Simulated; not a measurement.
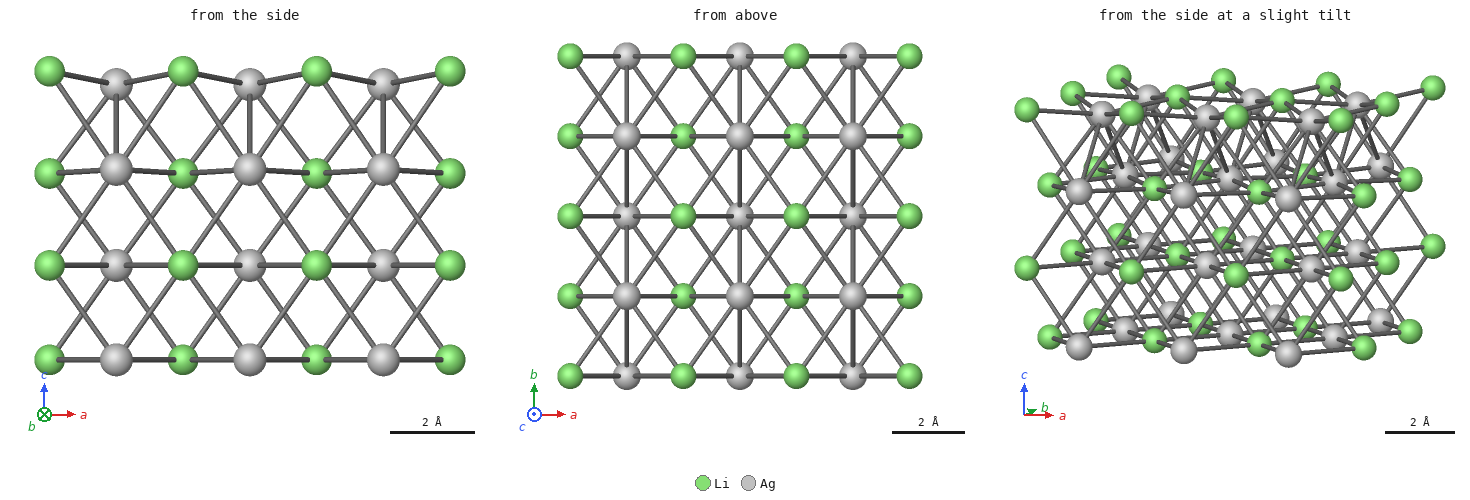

A ball-and-stick picture of a periodic slab, seen from the side, from above and from the side at a slight tilt. The surface normal points up in side views; the vacuum is left out. 3×2 cells are drawn in the plane, with atoms at the edges repeated.

The cell holds 4 Li, 4 Ag. The slab was cut from bulk LiAg (Pm-3m).

Give the thickness from the bottom atom to the top atom.

About 7 Å from the lowest to the highest atom.

Name the atomic layers in order from the top face down.

Four planes: LiAg / LiAg / LiAg / LiAg.

Give the Miller indices of the face.

(1 1 0).

Setup: DFT PBE, scalar-relativistic, plane waves, PAW; a cutoff energy of 420 eV, Brillouin-zone sampling on a 9×7×1 mesh, Gaussian smearing of 0.1 eV, no spin polarisation.

How large is the work function at the top and at the bottom?

3.53 eV at the top and 3.78 eV at the bottom.

The structure was taken from a structure based on an entry of the Crystallography Open Database, from which, or from its relaxed cell, a slab was cut. The atoms were relaxed in a fixed cell with the program, DFT PBE, scalar-relativistic, plane waves, PAW, but for four held in place.

Cost: the PBE relaxation behind this (8 atoms in its input) took 2.2 min on one thread (processor not recorded). The program was a development build.
